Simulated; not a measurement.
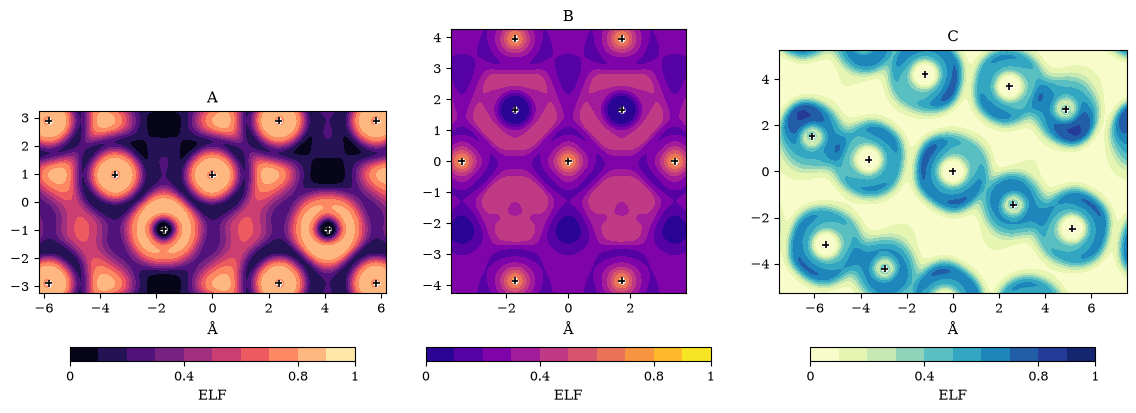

The electron localisation function of 3 systems, each on a plane through atoms (crosses mark nuclei in the plane).

Theory: DFT PBEsol, scalar-relativistic, plane waves, PAW.

System 1: Te₃As₂, the (010) plane of the conventional cell. Space group C2/m.

```
CELL_PARAMETERS angstrom
14.35730 0.00000 0.00000
0.00000 4.01990 0.00000
-0.88117 0.00000 9.85970
ATOMIC_POSITIONS crystal
Te 0.02890 0.00000 0.28680
Te 0.52890 0.50000 0.28680
Te 0.47110 0.50000 0.71320
Te 0.97110 0.00000 0.71320
Te 0.27770 0.50000 0.33900
Te 0.77770 0.00000 0.33900
Te 0.22230 0.00000 0.66100
Te 0.72230 0.50000 0.66100
Te 0.37440 0.00000 0.03550
Te 0.87440 0.50000 0.03550
Te 0.12560 0.50000 0.96450
Te 0.62560 0.00000 0.96450
As 0.20260 0.00000 0.14080
As 0.70260 0.50000 0.14080
As 0.29740 0.50000 0.85920
As 0.79740 0.00000 0.85920
As 0.11330 0.50000 0.44060
As 0.61330 0.00000 0.44060
As 0.38670 0.00000 0.55940
As 0.88670 0.50000 0.55940
```

System 2: NiGe, the (011̄) plane of the conventional cell. Space group Pmc2₁; changed on purpose from its base cell (all Ni atoms moved +0.025 Å, as atom 1 along Cartesian [1 0 0]); computed without spin polarisation.

System 3: Hf₂S, the (110) plane of the conventional cell. Space group P6₃/mmc; a structure from a database of computed crystals, not necessarily the ambient phase.

```
CELL_PARAMETERS angstrom
3.34653 0.00000 0.00000
-1.67327 2.89818 0.00000
0.00000 0.00000 11.66424
ATOMIC_POSITIONS crystal
Hf 0.66667 0.33333 0.89862
Hf 0.33333 0.66667 0.39862
Hf 0.66667 0.33333 0.60138
Hf 0.33333 0.66667 0.10138
S 0.00000 0.00000 0.75000
S 0.00000 0.00000 0.25000
```

Question: Match each panel to its system.

Answer: Panel A is system 3, Hf₂S: the plane holds Hf and S. Hf–S (2.60 Å): the ELF peaks at about 0.85 in the valence shell of S, 0.8 Å from its nucleus, and is about 0.30 at the midpoint; no shared electron pair shows on this line. Panel B is system 2, NiGe: the plane holds Ni and Ge. Ni–Ge (2.30 Å): the ELF is about 0.40 at the midpoint. Panel C is system 1, Te₃As₂: the plane holds Te and As. Te–As (2.65 Å): the ELF peaks at about 0.70 between the atoms.

Timing: 3 timed runs behind this (PBEsol single point; inputs of 6 to 10 atoms) took 4.6 to 37 s of wall time each, on 2 threads of AMD EPYC 9R45 (Zen 5). Launch command: `dft run input.yaml --threads 2 --pin off --max-ram 5120MiB --backend cpu --events-out ev --progress --plain --runs-dir out`. The hosts were shared, and the program was a development build.
